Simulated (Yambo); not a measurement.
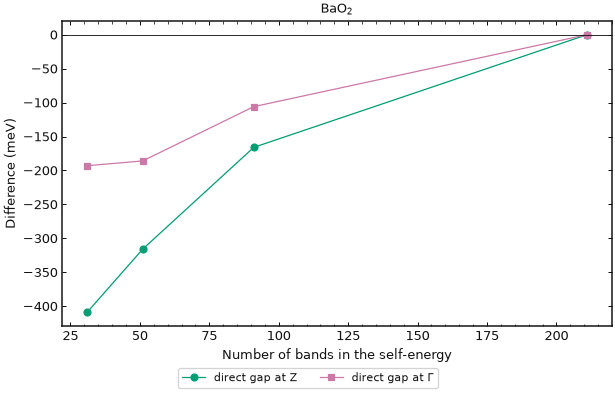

G0W0 gaps of BaO2, space group I4/mmm, 3 atoms in the primitive cell (a = 3.802 Å, c = 6.779 Å (tetragonal axes)) as the number of bands in the self-energy is raised, all else fixed. The plot shows differences from the last run. In reduced coordinates of the cell that was run, Z is (0.5, 0.5, −0.5). Method: PBE, PseudoDojo 0.4.1 SR PBE standard, no spin polarisation, no spin-orbit coupling, 4×4×4 k mesh, 1143 eV cutoff, fixed occupations (Yambo); in the last run, G0W0 with frequency dependence of W plasmon pole, bands in the response 211, bands in the self-energy 211, cutoff of the response matrix 12 Ry and cutoff of exchange and Vxc 84 Ry.

Q: Which number of bands in the self-energy is enough for 10 meV?

A: The direct gap at Z starts −409 meV from the last run and still moves by 166 meV in the last step, from 91 to 211. The direct gap at Γ starts −193 meV from the last run and still moves by 106 meV in the last step, from 91 to 211. This holds at the response cutoff of these runs; a larger one needs more bands.

| number of bands in the self-energy | direct gap at Z (eV) | direct gap at Γ (eV) |
| --- | --- | --- |
| 31 | 3.250 | 6.206 |
| 51 | 3.343 | 6.213 |
| 91 | 3.493 | 6.293 |
| 211 | 3.659 | 6.399 |

The k mesh is coarse (spacing up to 0.58 Å⁻¹), so the values aren't converged. This release of the barium file is off. Spin-orbit coupling is left out, which matters for Ba. The settings that aren't varied aren't converged either.

Cost: 4 timed runs behind this (inputs of 3 atoms) took 22 s to 12 min of wall time each, on one thread of Arm Neoverse V2. The hosts were shared with other jobs. The ground-state runs before Yambo's aren't counted.
